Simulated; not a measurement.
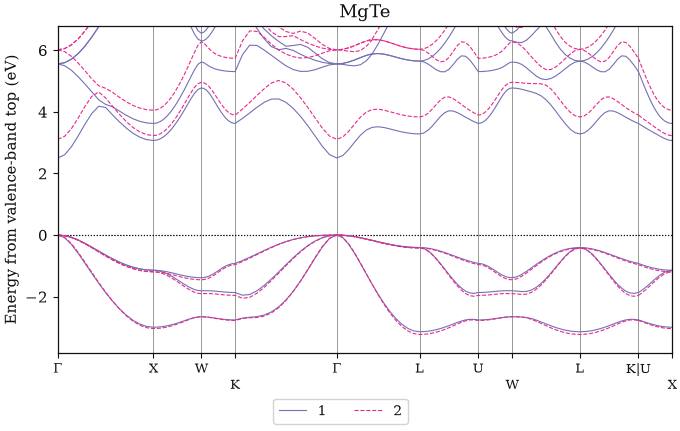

Band structures of zincblende MgTe, space group F-43m (No. 216), 2 atoms in the primitive cell (cubic a = 6.464 Å), by two methods on the same cell. Each is counted from its own valence-band top.

Q: Which curve is which? The methods: BLYP, r2SCAN.

A: 1 is BLYP; 2 is r2SCAN. BLYP gives a gap of 2.50 eV along the path and r2SCAN gives a gap of 3.11 eV along the path.

Settings. BLYP: built-in PAW, no spin polarisation, no spin-orbit coupling, 7×7×7 k mesh, 420 eV cutoff, Fermi-Dirac smearing of 0.05 eV. r2SCAN: built-in PAW, no spin polarisation, no spin-orbit coupling, 7×7×7 k mesh, 500 eV cutoff, Fermi-Dirac smearing of 0.05 eV.

Bands are joined in order of energy. Spin-orbit coupling is left out, which matters for Te. The PAW data sets were made with another functional. LDA, GGA and most meta-GGA functionals understate gaps. The usual form of MgTe is wurtzite or NiAs-type.

Wall time of the runs with 2 atoms in the input: BLYP band structure, 4.9 s; r2SCAN band structure, 15 s. They ran on 2 threads of Arm Neoverse V2. Each time covers all that its run computed. The hosts were shared, so the times are rough. The program was a development build.
